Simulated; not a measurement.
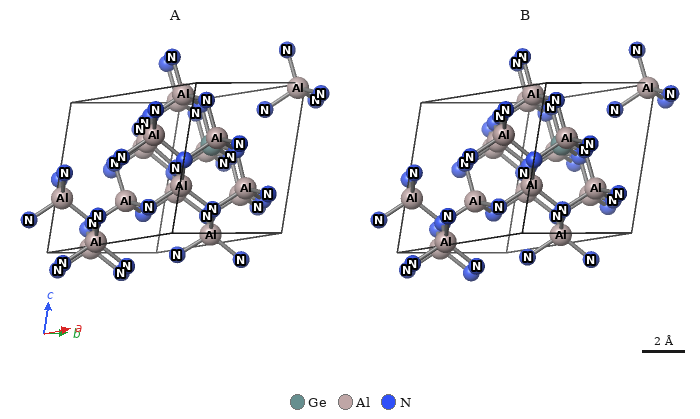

Two geometries of a defect cell of composition Al17GeN18 (cell charge +1), drawn at one scale. One is the start of a relaxation, the other its converged end. A ball-and-stick model of the cell of the calculation (origin shifted), seen from a free direction.

Theory: DFT PBEsol, scalar-relativistic, plane waves, PAW. (plane-wave cutoff 420 eV; k-point mesh 2 × 2 × 2; occupations gaussian; smearing width 0.02 eV; mesh shifted by (0.5, 0.5, 0.5); no spin polarisation; atoms relaxed in a fixed cell; force threshold 0.03 eV/Å; at most 40 steps)

Which geometry has the lower energy?

Structure B is the relaxed one. The energy falls by 0.720 eV per cell of the calculation in 5 geometry steps. The largest force component goes from 2.5 to 0.0027 eV/Å. An N atom moves most: 0.16 Å along [1 1 1]. By element the largest moves are N 0.16 Å, Al 0.03 Å, Ge 0.01 Å. The cell stays as it was. Among the contacts that change: Ge–N 2.035 → 1.882 Å, Ge–N 1.992 → 1.876 Å, Al–N 1.887 → 1.934 Å, Al–N 1.868 → 1.890 Å. Bond angles that change, for instance: Ge–N–Al 104.9° → 108.6°, Ge–N–Al 107.6° → 111.0°, Al–N–Al 113.6° → 110.3°. The run took 17 s on 8 threads of Arm Neoverse V1 (shared host), peak memory 0.77 GiB.

Limits of the set-up: the periodic images lie only 7.3 Å apart, so the values are limited by the cell's size; the cell is charged, on a uniform background, and energies carry no finite-size correction.
